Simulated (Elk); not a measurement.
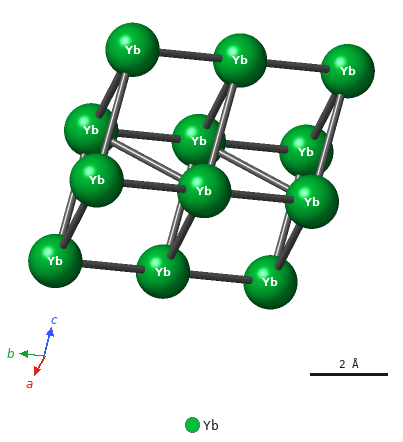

Figure 1. The input geometry (ball-and-stick view of the cell of the calculation, repeated 1 × 2 × 1, seen at an oblique angle). Near neighbours in the crystal (not all of them lie inside the picture): Yb has 8 Yb at 3.73 Å.

Yb: single-point calculation (part 1 of 2)

- system: Yb (1 atom in the cell)
- method: DFT, TB-mBJ exchange potential with LDA correlation, all-electron APW+lo, Dirac cores, scalar-relativistic bands, no spin polarisation (Elk 11.2.3 (patched build))

The structure derives from a Materials Project entry. The run did not end well. It belongs to a series of runs on one base structure; here: TB-mBJ exchange potential.

Standard output:
```
┌─────────────────────────────────┐
│ Elk code version 11.2.3 started │
└─────────────────────────────────┘

┌──────────────────┐
│ Current task : 0 │
└──────────────────┘

Warning(linengy): could not find 1 linearisation energies in s.c. loop 3

Warning(linengy): could not find 2 linearisation energies in s.c. loop 5

Warning(rhonorm): total charge density incorrect for s.c. loop 5
 Calculated :    61.43887649
 Required   :    70.00000000

Warning(linengy): could not find 1 linearisation energies in s.c. loop 6

Warning(linengy): could not find 2 linearisation energies in s.c. loop 8

Warning(linengy): could not find 1 linearisation energies in s.c. loop 10

Warning(linengy): could not find 1 linearisation energies in s.c. loop 12

Warning(occupy): minimum eigenvalue less than minimum linearisation energy :   -8.379076225      -4.021200000
 for s.c. loop 12

Warning(rhonorm): total charge density incorrect for s.c. loop 12
 Calculated :    45.99943625
 Required   :    70.00000000

Warning(linengy): could not find 1 linearisation energies in s.c. loop 13

Warning(occupy): minimum eigenvalue less than minimum linearisation energy :   -7.208569111      -4.021200000
 for s.c. loop 13

Warning(rhonorm): total charge density incorrect for s.c. loop 13
 Calculated :    45.99999854
 Required   :    70.00000000

Warning(occupy): minimum eigenvalue less than minimum linearisation energy :   -5.103991652      -4.021200000
 for s.c. loop 14

Warning(occupy): not enough empty states for s.c. loop 14

Warning(rhonorm): total charge density incorrect for s.c. loop 14
 Calculated :    63.99285193
 Required   :    70.00000000

Warning(linengy): could not find 3 linearisation energies in s.c. loop 15

Warning(occupy): minimum eigenvalue less than minimum linearisation energy :   -10.46329530      -4.021200000
 for s.c. loop 15

Warning(rhonorm): total charge density incorrect for s.c. loop 15
 Calculated :    45.99999505
 Required   :    70.00000000

Warning(linengy): could not find 1 linearisation energies in s.c. loop 16

Warning(occupy): minimum eigenvalue less than minimum linearisation energy :   -25.64310555      -4.021200000
 for s.c. loop 16

Warning(rhonorm): total charge density incorrect for s.c. loop 16
 Calculated :    46.00000037
 Required   :    70.00000000

Warning(linengy): could not find 3 linearisation energies in s.c. loop 17

Warning(occupy): minimum eigenvalue less than minimum linearisation energy :   -50.60899753      -4.021200000
 for s.c. loop 17

Warning(rhonorm): total charge density incorrect for s.c. loop 17
 Calculated :    46.00000037
 Required   :    70.00000000

Warning(linengy): could not find 2 linearisation energies in s.c. loop 18

Warning(occupy): minimum eigenvalue less than minimum linearisation energy :   -121.1181418      -4.021200000
 for s.c. loop 18

Warning(occupy): could not find Fermi energy

Warning(rhonorm): total charge density incorrect for s.c. loop 18
 Calculated :    46.00000037
 Required   :    70.00000000

Warning(linengy): could not find 3 linearisation energies in s.c. loop 19

Warning(occupy): minimum eigenvalue less than minimum linearisation energy :   -247.6147659      -4.021200000
 for s.c. loop 19

Warning(occupy): could not find Fermi energy

Warning(rhonorm): total charge density incorrect for s.c. loop 19
 Calculated :    46.00000037
 Required   :    70.00000000

Warning(linengy): could not find 2 linearisation energies in s.c. loop 20

Warning(occupy): minimum eigenvalue less than minimum linearisation energy :   -396.7437955      -4.021200000
 for s.c. loop 20

Warning(rhonorm): total charge density incorrect for s.c. loop 20
 Calculated :    46.00000037
 Required   :    70.00000000

Warning(rdirac): maximum iterations exceeded

Warning(linengy): could not find 1 linearisation energies in s.c. loop 21

Warning(occupy): minimum eigenvalue less than minimum linearisation energy :   -9.498873013      -4.021200000
 for s.c. loop 21

Warning(rhonorm): total charge density incorrect for s.c. loop 21
 Calculated :    45.99973273
 Required   :    70.00000000

Warning(occupy): minimum eigenvalue less than minimum linearisation energy :   -4.307599480      -4.021200000
 for s.c. loop 25

Warning(occupy): not enough empty states for s.c. loop 25

Warning(linengy): could not find 2 linearisation energies in s.c. loop 26

Warning(occupy): minimum eigenvalue less than minimum linearisation energy :   -6.306234811      -4.021200000
 for s.c. loop 26

Warning(occupy): not enough empty states for s.c. loop 26

Warning(rhonorm): total charge density incorrect for s.c. loop 26
 Calculated :    46.00074296
 Required   :    70.00000000

Warning(linengy): could not find 2 linearisation energies in s.c. loop 27

Warning(occupy): minimum eigenvalue less than minimum linearisation energy :   -5.869185257      -4.021200000
 for s.c. loop 27

Warning(occupy): not enough empty states for s.c. loop 27

Warning(rhonorm): total charge density incorrect for s.c. loop 27
 Calculated :    51.16863446
 Required   :    70.00000000

Warning(linengy): could not find 2 linearisation energies in s.c. loop 28

Warning(linengy): could not find 2 linearisation energies in s.c. loop 29

Warning(linengy): could not find 2 linearisation energies in s.c. loop 30

Warning(occupy): minimum eigenvalue less than minimum linearisation energy :   -6.334225079      -4.021200000
 for s.c. loop 30

Warning(rhonorm): total charge density incorrect for s.c. loop 30
 Calculated :    46.00000005
 Required   :    70.00000000

Warning(linengy): could not find 2 linearisation energies in s.c. loop 31

Warning(occupy): minimum eigenvalue less than minimum linearisation energy :   -7.843084584      -4.021200000
 for s.c. loop 31

Warning(rhonorm): total charge density incorrect for s.c. loop 31
 Calculated :    46.00000002
 Required   :    70.00000000

Warning(linengy): could not find 2 linearisation energies in s.c. loop 32

Warning(occupy): minimum eigenvalue less than minimum linearisation energy :   -11.05672808      -4.021200000
 for s.c. loop 32

Warning(rhonorm): total charge density incorrect for s.c. loop 32
 Calculated :    45.99999926
 Required   :    70.00000000

Warning(linengy): could not find 2 linearisation energies in s.c. loop 33

Warning(occupy): minimum eigenvalue less than minimum linearisation energy :   -14.99342674      -4.021200000
 for s.c. loop 33

Warning(rhonorm): total charge density incorrect for s.c. loop 33
 Calculated :    46.00000015
 Required   :    70.00000000

Warning(linengy): could not find 1 linearisation energies in s.c. loop 34

Warning(occupy): minimum eigenvalue less than minimum linearisation energy :   -5.171184791      -4.021200000
 for s.c. loop 34

Warning(occupy): not enough empty states for s.c. loop 34

Warning(rhonorm): total charge density incorrect for s.c. loop 34
 Calculated :    64.11052833
 Required   :    70.00000000

Warning(linengy): could not find 1 linearisation energies in s.c. loop 45

Warning(linengy): could not find 1 linearisation energies in s.c. loop 46

Warning(gndstate): failed to reach self-consistency after 150 loops

Warning(gndstate): deep shells out of the core aren't found, electrons there and wanted :   0.00000       2.00000
 look at their local orbitals' energies (species file)

┌───────────────────┐
│ Current task : 21 │
└───────────────────┘

Info(bandstr):
 Band structure plot written to BAND_Sss_Aaaaa.OUT
 for all species and atoms

 Columns in the file are :
  distance, eigenvalue, total atomic character, l character (l = 0...3)

 Fermi energy is at zero in plot

 Vertex location lines written to BANDLINES.OUT

┌───────────────────┐
│ Current task : 10 │
└───────────────────┘

Info(writedos):
 Total density of states written to TDOS.OUT

 Partial density of states written to PDOS_Sss_Aaaaa.OUT
 for all species and atoms

 Spin-quantisation axis :    0.000000000       0.000000000       1.000000000

 Eigenvalues of a random matrix symmetrised with the site
 symmetries in the Yₗₘ basis written to ELMIREP.OUT for all
 species and atoms. Degenerate eigenvalues correspond to
 irreducible representations of each site symmetry group

 Interstitial density of states written to IDOS.OUT

 Fermi energy is at zero in plots

 DOS units are states/Hartree/unit cell

┌──────────────────┐
│ Elk code stopped │
└──────────────────┘
```

INFO.OUT (set-up, first and last loops):
```
┌─────────────────────────┐
│ Elk code version 11.2.3 │
└─────────────────────────┘

All units are atomic (Hartree, Bohr, etc.)

┌─────────────────────────────────────────────────┐
│ Ground-state run starting from atomic densities │
└─────────────────────────────────────────────────┘

Lattice vectors :
  -4.065713632       4.065713632       4.065713632
   4.065713632      -4.065713632       4.065713632
   4.065713632       4.065713632      -4.065713632

Reciprocal lattice vectors :
  0.3238561657E-16  0.7727038690      0.7727038690
  0.7727038690      0.3238561657E-16  0.7727038690
  0.7727038690      0.7727038690      0.3238561657E-16

Unit cell volume      :    268.8254299
Brillouin zone volume :   0.9227185596

Muffin-tin inner radius fraction :   0.1000000000E-01

Nuclei treated as point charges

Species : 1 (Yb)
 parameters loaded from : Yb.in
 name : ytterbium
 nuclear charge    :   -70.00000000
 electronic charge :    70.00000000
 atomic mass :    315432.6237
 muffin-tin radius :    2.800000000
 number of radial points in muffin-tin :   1397
 inner part over the whole radius :   0.9860965096E-02
 number on inner part of muffin-tin    :   1017
 approximate nuclear radius :   0.9904787079E-04
 number of mesh points to nuclear radius :    554
 atomic positions (lattice), magnetic fields (Cartesian) :
  1 :   0.00000000  0.00000000  0.00000000    0.00000000  0.00000000  0.00000000

Total number of atoms per unit cell :    1
Total muffin-tin volume :    91.95232258
 ratio of muffin-tin to unit cell volume :   0.3420521735

Spin treatment :
 spin-unpolarised

Number of Bravais lattice symmetries :   48
Number of crystal symmetries         :   48
Crystal has inversion symmetry
Real symmetric eigensolver will be used

k-point grid :     11    11    11
k-point offset :    0.000000000       0.000000000       0.000000000
k-point set is reduced with full crystal symmetry group
Total number of k-points :       56

Muffin-tin radius times maximum |G+k| :    8.000000000
 using average radius
Maximum |G+k| for APW functions       :    2.857142857
Maximum (1/2)|G+k|²                   :    4.081632653
Maximum |G| for potential and density :    16.00000000
Constant for pseudocharge density :   11
 order of it for each species :   18
 order of it for pair densities of each species (exact exchange by exxq0 0: 19) :   13
Radial integration step length :    4

G-vector grid sizes :     36    36    36
Number of G-vectors :    18605

Maximum angular momentum used for
 APW functions            :   10
 outer part of muffin-tin :    7
 inner part of muffin-tin :    3

Total nuclear charge    :   -70.00000000
Total core charge       :    46.00000000
Total valence charge    :    24.00000000
Total excess charge     :    0.000000000
Total electronic charge :    70.00000000

Effective Wigner radius, rₛ :   0.9714666586

Number of empty states         :      8
Total number of valence states :     21
Total number of core states    :     46

Third-order local-orbitals added for an l without core states : T
Total number of local-orbitals :     34

Using Libxc version 7.0.0
Exchange-correlation functional :    100   208    12
 mgga_x_tb09; lda_c_pw
 gradient requirement :    6
 meta-GGA
 potential-only functional

Smearing type :    3
 Fermi-Dirac
Smearing width :   0.3000000000E-02
Effective electronic temperature (K) :    947.3250744

Mixing type :    3
 Broyden mixing, J. Phys. A: Math. Gen. 17, L317 (1984)

Kohn-Sham potential initialised from atomic data

┌──────────────────────────────┐
│ Self-consistent loop started │
└──────────────────────────────┘

┌─────────────────┐
│ Loop number : 1 │
└─────────────────┘
```

Time and hardware: the Elk run behind this lasted 5.2 min of wall time on one thread (processor not recorded).
